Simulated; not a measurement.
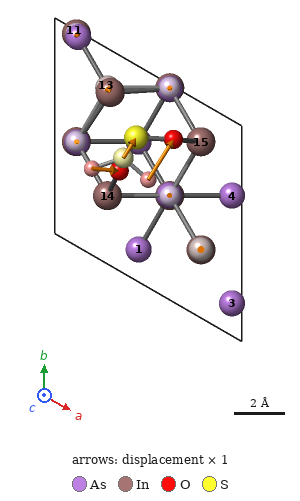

This is a constrained relaxation of a slab of composition In₈As₈SO₂ (cut from the F-43m phase). The starting structure is drawn faded, the final one solid; orange arrows show the displacements, at their true length.

Style: ball-and-stick. Shown: the cell of the calculation, outlined in the plane, without the vacuum (origin shifted), along the c axis.

Case: 1 SO2 a cell, flat, over a bridge In-As site. The slab is the (1 1 1) face of InAs with SO2 on it. 8 atoms are held fixed.

Level of theory: DFT PBE, scalar-relativistic, plane waves, PAW. (plane-wave cutoff 420 eV; k-point mesh 3 × 3 × 1; occupations gaussian; smearing width 0.1 eV; no spin polarisation; dipole correction; atoms relaxed in a fixed cell; force threshold 0.04 eV/Å; at most 100 steps)

**What did the optimiser do to the structure, and how much energy did it gain?**

The energy falls by 2.159 eV per cell of the calculation in 16 geometry steps. Largest force component: 9.9 eV/Å at the start, 0.031 eV/Å at the end. The atom that moves furthest is an O atom (1.99 Å at 76° to the normal (−c side)). Largest moves by element: O 1.99 Å, S 1.00 Å, In 0.36 Å, As 0.23 Å. The cell doesn't change. Among the contacts that change: In–O 3.702 → 2.319 Å, In–O 2.890 → 2.318 Å, O–S 1.346 → 1.539 Å, As–In 2.930 → 2.757 Å. New bonds form: In–O (2.89 → 2.32 Å), In–O (3.70 → 2.32 Å). Among the angles between lasting bonds that change: In–As–In 104.5° → 114.5°, In–As–In 114.0° → 104.0°, In–As–In 104.5° → 114.4°. Cost: 15 min on 4 threads of Intel(R) Xeon(R) Platinum 8259CL CPU @ 2.50GHz (Skylake/Cascade Lake), on a shared host, peak memory 4.3 GiB.
